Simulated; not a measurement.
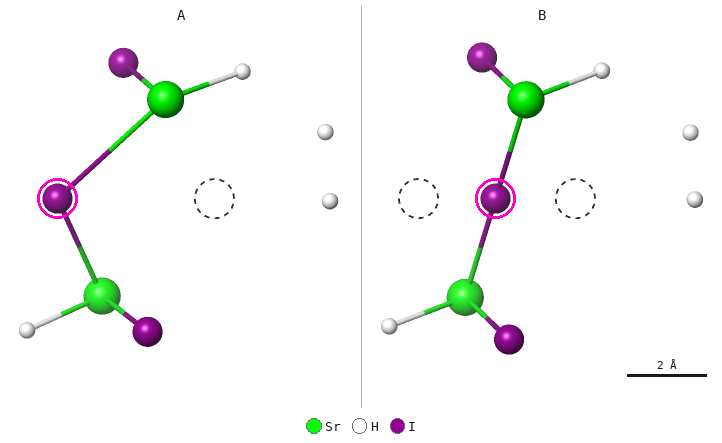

A vacancy jump of iodine in SrHI (P4/nmm phase), in a cell of charge +1 (on a uniform background) with 23 atoms, whose images lie 8.6 Å apart. One frame is the relaxed vacancy; in the other the neighbouring I atom (ringed) was set half-way along its jump of 4.06 Å and all atoms were relaxed in the symmetry of that start. Dashed circles mark empty sites. A ball-and-stick model of the slice 3.8 Å thick through the jump, out to 5.2 Å from its middle, seen across the jump.

These are results of DFT PBE+D3(BJ), scalar-relativistic, plane waves, PAW, not measurements. Set-up: plane-wave cutoff 420 eV; k-point mesh 4 × 4 × 4; occupations gaussian; smearing width 0.05 eV; no spin polarisation; atoms relaxed in a fixed cell; force threshold 0.02 eV/Å.

> Which frame is the half-way one, and how far apart are the two in energy?

Frame B is the half-way start after relaxation. It lies 0.79 eV above the relaxed vacancy. The atom stays half-way, on the straight line. The symmetry of the start was kept and can hold it there, so for a path with one hump at the middle this is the barrier or an upper bound to it. There it has 2 Sr as nearest neighbours, the closest at 3.22 Å. The gap on the mesh is 2.66 eV with the relaxed vacancy and 2.59 eV half-way.

Limits of the set-up: the cell is charged, on a uniform background, and energies carry no finite-size correction.

Of two of the runs behind this (PBE+D3(BJ) relaxation; inputs of 23 atoms), the shorter took 85 s of wall time and the longer 1.8 min, on 4 threads of Intel Xeon Platinum 8488C (Sapphire Rapids). Launch command: `dft run input.yaml --threads 4 --pin off --max-ram 9216MiB --backend cpu --events-out ev --progress --plain --runs-dir out`. The hosts were shared, and the program was a development build.
